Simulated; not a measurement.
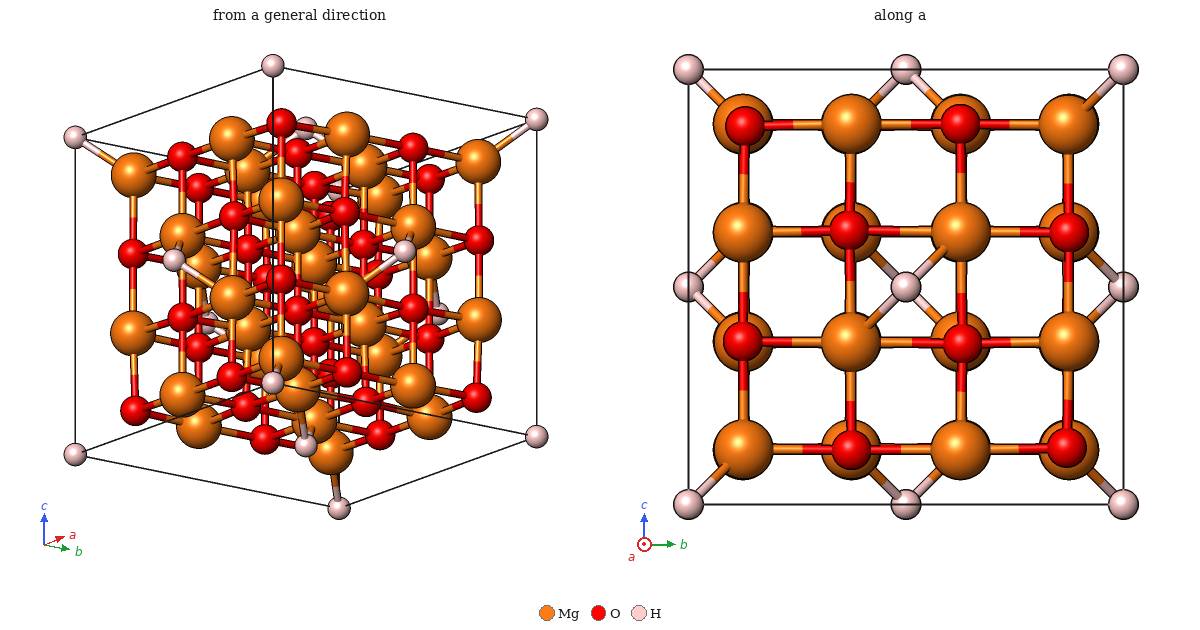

A ball-and-stick rendering, viewed from a general direction and along the a axis. The conventional unit cell is drawn as a box.

The box has a = 8.43 Å, b = 8.43 Å, c = 8.43 Å, α = 90.00°, β = 90.00°, γ = 90.00°.

The composition is Mg8HO8.

**Which of the Bravais lattices applies?**

Face-centred cubic.

**What lies around O?**

Each O has six Mg in an octahedral arrangement at about 2.1 to 2.2 Å.

**What is the topology of the bonding, in broad terms?**

The bonds build a three-dimensional framework.

The structure was taken from a structure listed in the Materials Project, repeated into a supercell with a point defect put in. Later steps of the study changed the cell or its atoms. A calculation with the program used it as input.

The PBEsol path search behind this (17 atoms in its input) took 1.8 min of wall time on 4 threads of Arm Neoverse V1, with a peak memory of 1.1 GiB. The host was shared, and the program was a development build.
